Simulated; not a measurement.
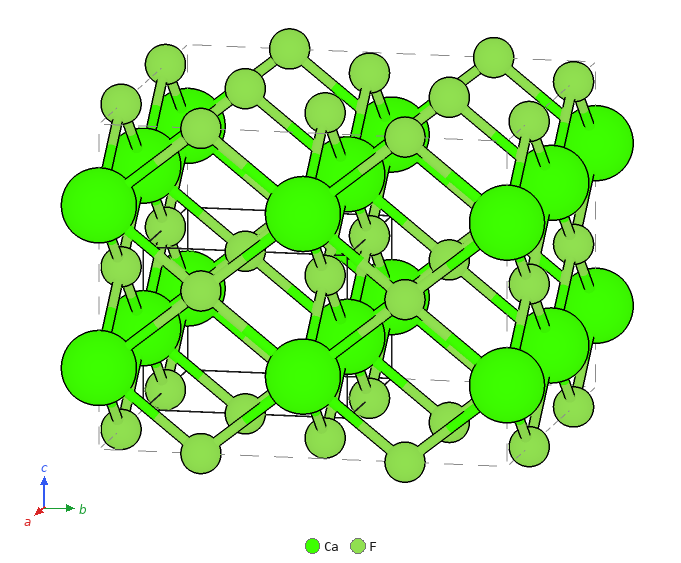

This ball-and-stick model is shown slightly off an axis. One simulation cell is drawn solid; the view covers 2×2×2 cells.

The run was set up as follows:
```yaml
crystal:
  lattice:
    - [3.6970945159, 0.0, 0.0]
    - [0.0, 3.6970945159, 0.0]
    - [0.0, 0.0, 2.9346772532]
  atoms:
    - { symbol: Ca, position: [0.0, 0.0, 0.5] }
    - { symbol: F, position: [0.0, 0.5, 0.0] }
    - { symbol: F, position: [0.5, 0.0, 0.0] }
basis:
  ecutwfc: 500
kpoints:
  mp_grid: { grid: [6, 6, 8] }
hamiltonian:
  xc: r2scan
scf:
  occupations: { method: gaussian, width: 0.05 }
output:
  forces: true
  stress: true
  eigenvalues: true
  write_density: true
  write_potential: true
  elf: true
  volumetric_format: npy
```
Run as:
```sh
dft run input.yaml --threads 1 --pin off --max-ram 2560MiB --backend cpu --events-out ev --progress --plain --runs-dir out
```

Setup: DFT r2SCAN, scalar-relativistic, plane waves, PAW; plane waves up to 500 eV, k-point mesh 6×6×8, Gaussian smearing of 0.05 eV, no spin polarisation.

Q: How large a gap does the method give, if there is one?

A: An insulator at this level, with a gap of 5.84 eV on the k-mesh (the true edges may lie between mesh points, so the gap can be somewhat smaller).

Q: Give the pressure and its sign.

A: The computed pressure is 1.5 GPa (compressed: it would expand). The stress isn't hydrostatic: its largest component is 3.6 GPa in size.

The structure was taken from a structure listed in the Materials Project. The cell was then strained or its atoms displaced on purpose. It went into a calculation with the program.

The r2SCAN single point behind this (3 atoms in its input) took 11 s of wall time on one thread of Intel Xeon at 2.5 GHz (Skylake/Cascade Lake), with a peak memory of 0.41 GiB. The host was shared with other jobs. The program was a development build.
